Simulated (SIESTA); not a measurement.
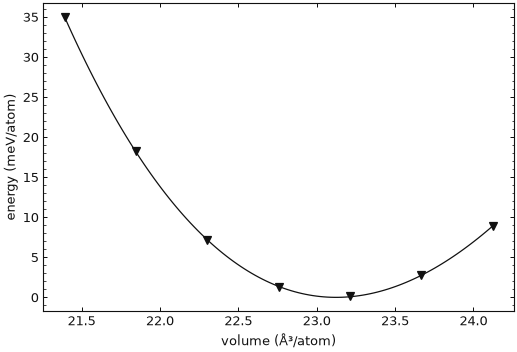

Plotted: energy against volume.

How it was computed, with SIESTA 5.4.2: DFT in numerical atomic orbitals with pseudopotentials, no spin polarisation; energies at scaled volumes of the given cell, shape and fractions fixed, counted from the fit's minimum, third-order Birch-Murnaghan fit. Level: PBE with D3(BJ).

Question: For which of these solids was it computed?
A. Ag, Fm-3m (No. 225)
B. ZnSe, F-43m (No. 216)
C. ZnS, P6_3mc (No. 186)
D. BN, P6_3/mmc (No. 194)

Answer: B, ZnSe: energy from 0.15 meV/atom to 34.98 meV/atom, V0 23.12 Å³/atom, B0 72.7 GPa. The others give: Ag, energy from 0.15 meV/atom to 22.62 meV/atom, V0 17.01 Å³/atom, B0 110 GPa; ZnS, energy from −0.06 meV/atom to 29.74 meV/atom, V0 19.93 Å³/atom, B0 71.9 GPa; BN, energy from 0.15 meV/atom to 54.22 meV/atom, V0 9.192 Å³/atom, B0 243 GPa.

For Ag, limits of the calculation: short basis over semicore shells.

For BN, limits of the calculation: the atomic fractions, and in a volume scan the shape, are frozen while scaling, which makes layered, chain and framework solids too stiff.

For ZnS, limits of the calculation: mulliken charges of long orbitals; short basis over semicore shells; valence orbitals made in semicore potential; the atomic fractions, and in a volume scan the shape, are frozen while scaling, which makes layered, chain and framework solids too stiff.

For ZnSe, limits of the calculation: mulliken charges of long orbitals; short basis over semicore shells; valence orbitals made in semicore potential.

Timing: 4 timed runs behind this (PBE+D3(BJ) equation of state) needed 1.8 to 12 min of wall time each, on one thread of various Arm Neoverse and Intel Xeon processors. The hosts were shared with other jobs, which can slow a run.
